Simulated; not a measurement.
**Band-structure calculation, with input and output: MoWS₄ (part 2 of 2)**

The same run, continued: MoWS₄ (P-6m2, 6 atoms in the cell); DFT, r2SCAN, plane waves, PAW, no spin polarisation; cutoff 500 eV, 12×12×2 k-mesh, fixed occupations. The structure derives from a Materials Project entry. The geometry comes from this level: r2scan-rvv10 (a point of a series of strains).

File rho_z.tsv, continued
```
9.607407	7.643750e-2
9.737237	5.644038e-2
9.867067	4.561643e-2
9.996897	4.259369e-2
10.126727	4.699362e-2
10.256557	5.936086e-2
10.386386	8.120892e-2
10.516216	1.146944e-1
10.646046	1.617663e-1
10.775876	2.214610e-1
10.905706	2.869464e-1
11.035536	3.460918e-1
11.165365	3.879548e-1
11.295195	4.110727e-1
11.425025	4.250816e-1
11.554855	4.421765e-1
11.684685	4.662700e-1
11.814515	4.901180e-1
11.944344	5.033769e-1
12.074174	5.045215e-1
12.204004	5.092438e-1
12.333834	5.507706e-1
```

File v_z.tsv
```
# z_ang	v_es[eV]	v_tot[eV]
# format = dft-planar-average/11
# xc	r2scan
# density_cutoff_ev	2000
# datasets	Mo=:simpson_from_first_knot:soft:shift=0	W=:simpson_from_first_knot:soft:shift=0	S=:simpson_from_first_knot:soft:shift=0
# lattice	3.171396290	0.000000000	0.000000000
# lattice	-1.585698145	2.746509752	0.000000000
# lattice	0.000000000	0.000000000	12.463663756
# sites	6
# site	42	-0.000000000	1.831006502	0.634826306
# site	74	1.585698145	0.915503251	6.866658184
# site	16	-0.000000000	1.831006502	8.428898554
# site	16	1.585698145	0.915503251	-0.921361207
# site	16	1.585698145	0.915503251	2.191013820
# site	16	-0.000000000	1.831006502	5.304417815
0.000000	1.306915e0	-1.233381e1
0.129830	-1.408207e0	-1.557812e1
0.259660	-4.174683e0	-1.887722e1
0.389489	-6.474448e0	-2.141375e1
0.519319	-7.945799e0	-2.313009e1
0.649149	-8.376773e0	-2.378239e1
0.778979	-7.705510e0	-2.281093e1
0.908809	-6.027810e0	-2.093828e1
1.038639	-3.589207e0	-1.819045e1
1.168468	-7.822554e-1	-1.482781e1
1.298298	1.829170e0	-1.171274e1
1.428128	3.529538e0	-9.715055e0
1.557958	3.956997e0	-9.184507e0
1.687788	3.473527e0	-9.703696e0
1.817618	2.821577e0	-1.044269e1
1.947447	2.462140e0	-1.089030e1
2.077277	2.411022e0	-1.099560e1
2.207107	2.600136e0	-1.058469e1
2.336937	3.052662e0	-9.716863e0
2.466767	3.892110e0	-8.254821e0
2.596597	5.315326e0	-6.200024e0
2.726426	7.399260e0	-3.368599e0
2.856256	9.815968e0	-8.912257e-2
2.986086	1.196507e1	2.959735e0
3.115916	1.346336e1	5.390833e0
3.245746	1.439482e1	7.201797e0
3.375576	1.498755e1	8.633962e0
3.505405	1.534677e1	9.559082e0
3.635235	1.553385e1	1.021139e1
3.765065	1.558010e1	1.048272e1
3.894895	1.549479e1	1.005648e1
4.024725	1.526304e1	9.354300e0
4.154555	1.484569e1	8.295638e0
4.284384	1.417524e1	6.753833e0
4.414214	1.311654e1	4.810753e0
4.544044	1.143446e1	2.186700e0
4.673874	9.158740e0	-9.694893e-1
4.803704	6.775946e0	-4.209707e0
4.933534	4.855365e0	-6.830211e0
5.063363	3.604168e0	-8.734060e0
5.193193	2.878044e0	-1.004726e1
5.323023	2.487752e0	-1.082519e1
5.452853	2.330360e0	-1.115251e1
5.582683	2.404773e0	-1.102306e1
5.712513	2.782799e0	-1.059244e1
5.842342	3.391948e0	-9.912589e0
5.972172	3.655840e0	-9.646668e0
6.102002	2.905052e0	-1.057576e1
6.231832	1.059391e0	-1.287735e1
6.361662	-1.364722e0	-1.596774e1
6.491492	-3.744850e0	-1.899776e1
6.621321	-5.676647e0	-2.125414e1
6.751151	-6.891118e0	-2.276320e1
6.880981	-7.244549e0	-2.332519e1
7.010811	-6.693785e0	-2.248522e1
7.140641	-5.304650e0	-2.083325e1
7.270471	-3.246729e0	-1.837782e1
7.400300	-8.152010e-1	-1.526162e1
7.530130	1.540405e0	-1.227214e1
7.659960	3.173340e0	-1.024679e1
7.789790	3.667866e0	-9.622603e0
7.919620	3.259426e0	-1.006062e1
8.049450	2.670548e0	-1.071563e1
8.179279	2.365302e0	-1.107959e1
8.309109	2.346573e0	-1.112440e1
8.438939	2.551865e0	-1.068991e1
8.568769	3.003846e0	-9.810161e0
8.698599	3.827498e0	-8.363242e0
8.828428	5.221362e0	-6.323267e0
8.958258	7.278416e0	-3.525797e0
9.088088	9.692121e0	-2.447440e-1
9.217918	1.186566e1	2.823110e0
9.347748	1.339607e1	5.291502e0
9.477578	1.434948e1	7.122215e0
9.607407	1.495694e1	8.578259e0
9.737237	1.532817e1	9.523969e0
9.867067	1.552543e1	1.019098e1
9.996897	1.558111e1	1.048525e1
10.126727	1.550540e1	1.008131e1
10.256557	1.528405e1	9.392081e0
10.386386	1.487930e1	8.358109e0
10.516216	1.422447e1	6.836174e0
10.646046	1.319036e1	4.918376e0
10.775876	1.154082e1	2.328858e0
10.905706	9.284615e0	-8.107439e-1
11.035536	6.892267e0	-4.058501e0
11.165365	4.942286e0	-6.712406e0
11.295195	3.663896e0	-8.628590e0
11.425025	2.925457e0	-9.954622e0
11.554855	2.538103e0	-1.071488e1
11.684685	2.400511e0	-1.101527e1
11.814515	2.511596e0	-1.081498e1
11.944344	2.947778e0	-1.030165e1
12.074174	3.620543e0	-9.537003e0
12.204004	3.963972e0	-9.189680e0
12.333834	3.262214e0	-1.002609e1
```

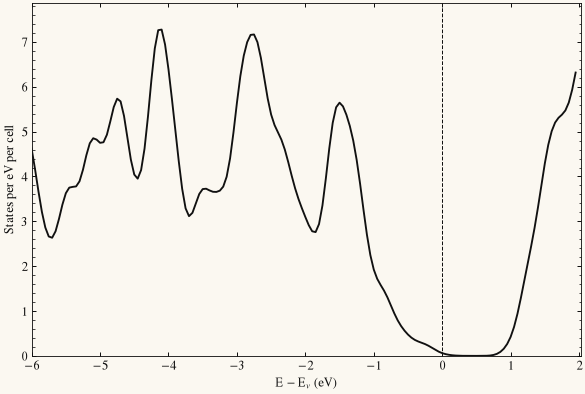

**Figure 1.** Density of states (the curve is built from the levels of the k mesh with Gaussians 0.3 eV wide, which also blur the band edges), with energies from the valence-band top. There is a gap of 0.99 eV on the k-point mesh. The curves stop near 2.0 eV above the Fermi level, where the computed bands end. Small ripples come from the finite k-point mesh.

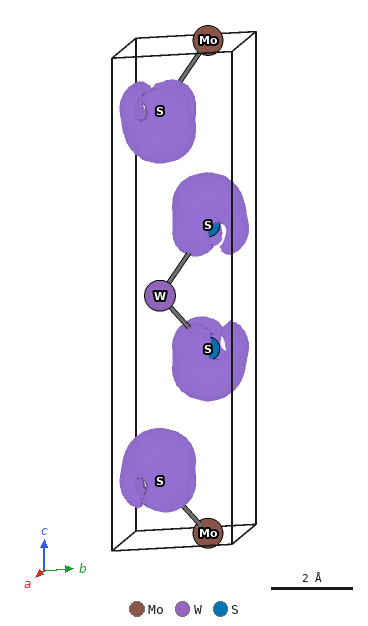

**Figure 2.** Isosurface of the ELF at 0.8 (purple), seen slightly off an axis. Core shells and regions of very low density are left out. Sticks mark near contacts. The outline is the cell set on symmetry axes. Values along some short contacts: Mo–S (2.40 Å): the ELF is about 0.45 at the midpoint. W–S (2.41 Å): the ELF is about 0.50 at the midpoint. The plotted fields are those of the smooth pseudo-waves, so they aren't physical inside the PAW spheres.

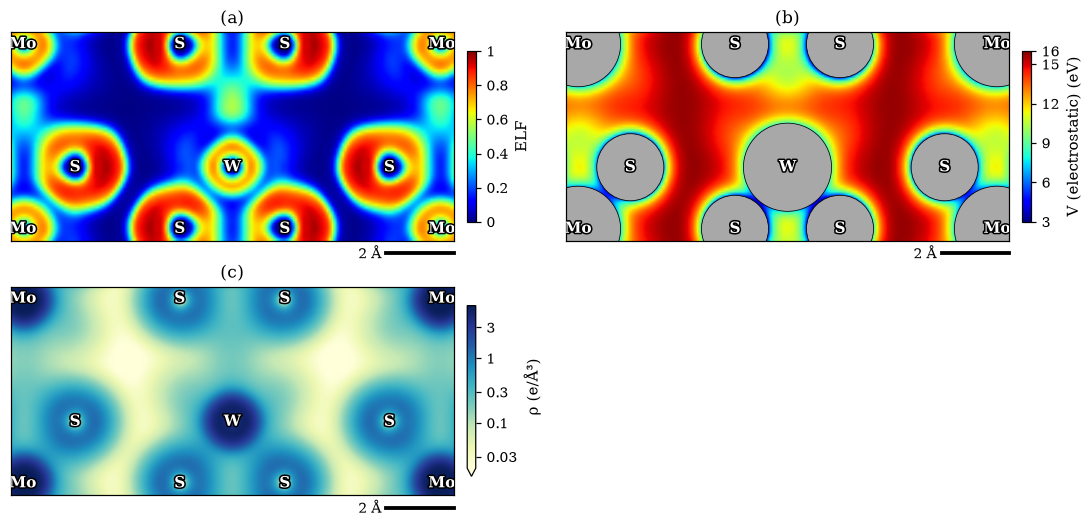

**Figure 3.** (a) electron localisation function; (b) electrostatic potential (local pseudopotential plus Hartree) felt by an electron; (c) valence pseudo-density on the (110) plane of the conventional cell. Grey discs, where drawn, cover atomic cores. Mo–S (2.40 Å): ρ at the midpoint is about 0.62 e/Å³; the ELF is about 0.45 at the midpoint. W–S (2.41 Å): ρ at the midpoint is about 0.64 e/Å³; the ELF is about 0.50 at the midpoint. Away from the nuclei the density in this plane falls to 0.01 e/Å³ at its lowest. The ELF has a maximum of about 0.55 in the space between the atoms. The strong features right at Mo and W lie inside the PAW spheres (semicore, d or f shells) and say nothing about bonding. Outside the cores the potential energy rises away from the atoms and is highest about 1.8 Å from the nearest atoms; outside the discs it spans about 12 eV, and its zero is arbitrary.

The run was set up as follows.

The input
```yaml
crystal:
  lattice:
    - [3.1713962896, 0.0, 0.0]
    - [-1.5856981448, 2.7465097523, 0.0]
    - [0.0, 0.0, 12.463663756]
  atoms:
    - { symbol: Mo, position: [0.3333333333, 0.6666666667, 0.050934165] }
    - { symbol: W, position: [0.6666666667, 0.3333333333, 0.550934165] }
    - { symbol: S, position: [0.3333333333, 0.6666666667, 0.6762777558] }
    - { symbol: S, position: [0.6666666667, 0.3333333333, -0.0739237856] }
    - { symbol: S, position: [0.6666666667, 0.3333333333, 0.1757921156] }
    - { symbol: S, position: [0.3333333333, 0.6666666667, 0.4255905742] }
kpoints:
  mp_grid: { grid: [12, 12, 2] }
  band_path:
    path:
      - [0.0, 0.0, 0.0]
      - [0.5, 0.0, 0.0]
      - [0.3333333333, 0.3333333333, 0.0]
      - [0.0, 0.0, 0.5]
      - [0.5, 0.0, 0.5]
      - [0.3333333333, 0.3333333333, 0.5]
    npoints: 1
hamiltonian:
  xc: r2scan
scf:
  occupations: { method: fixed }
  n_extra_bands: 5
output:
  forces: true
  stress: true
  eigenvalues: true
  write_density: true
  write_potential: true
  elf: true
  volumetric_format: npy
```

Launched with:
```bash
dft run input.yaml --threads 4 --pin off --max-ram 4608MiB --backend cpu --events-out ev --progress --plain --runs-dir out
```

Key numbers

- outcome: converged
- space group (tolerance 0.01 Å): P-6m2 (187)
- electrons treated: 52
- free energy: −18993.7915 eV
- Fermi energy: 10.928 eV
- gap on the k-point mesh: 0.99 eV
- pressure: 1.21 GPa
- largest force (length of the vector): 0.055 eV/Å
- hardware: 4 threads of Arm Neoverse V1, 24 GiB of memory available, shared host
- wall time: 11 s (CPU time 42 s)
- peak memory: 0.64 GiB

Remarks

Spin–orbit coupling is left out, which matters for W.
